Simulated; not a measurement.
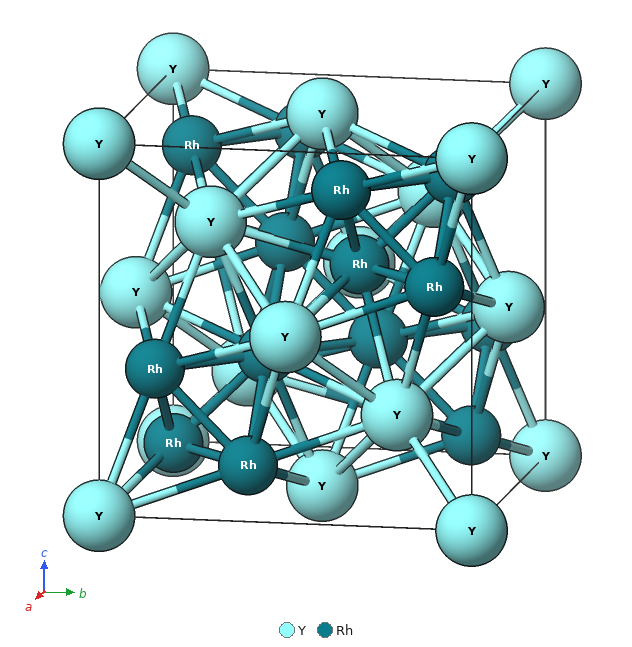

Ball-and-stick representation of a periodic structure, projected slightly off an axis. The conventional unit cell is drawn as a box. Cell: a = 7.44 Å, b = 7.44 Å, c = 7.44 Å, α = 90.00°, β = 90.00°, γ = 90.00°.

The initial geometry was a structure as deposited in the Crystallography Open Database. Earlier steps of the study, as a rule a relaxation of our own, may have changed the cell and positions, so they can lie some per cent off the listed ones. It went into a calculation with the program.

Describe the arrangement of the atoms.

Answer. Chemical formula YRh$_{2}$. It is face-centred cubic, space group Fd-3m (No. 227). The arrangement is known as cubic Laves phase (C15, MgCu₂ type). In the cell are 8 Y, 16 Rh, which makes 8 formula units. Y is linked to twelve Rh and four Y (about 3.1 Å to Rh, 3.2 Å to Y). About every Rh there are six Y and six Rh (about 3.1 Å to Y, 2.6 Å to Rh). The bonds build a three-dimensional framework.

Level of theory and settings: DFT PBEsol, scalar-relativistic, plane waves, PAW, a cutoff energy of 420 eV, k-points about 0.18 Å⁻¹ apart, Gaussian smearing of 0.1 eV, no spin polarisation.

Is it conducting or gapped at this level?

Answer. No gap: in this calculation bands cross the Fermi level.

Give the Bader charge of each element.

Answer. Y +1.54 e; Rh -0.77 e.

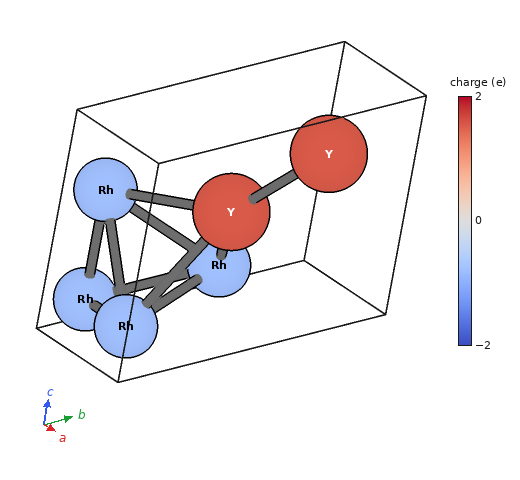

The atoms coloured by those charges. The run's cell of 6 atoms is drawn, so axes and origin can differ from the first picture.

Is this an equilibrium geometry for the method given?

Answer. Yes. All forces vanish to within 0.01 eV/Å. The pressure is 0.0 GPa, close to zero.

Cost: the PBEsol single point behind this (6 atoms in its input) took 96 s of wall time on one thread of Intel Xeon Platinum 8259CL (Skylake/Cascade Lake), with a peak memory of 0.62 GiB. Command: `dft run input.yaml --threads 1 --pin off --max-ram 2560MiB --backend cpu --events-out ev --progress --plain --runs-dir out`. The host was shared with other jobs. The program was a development build.
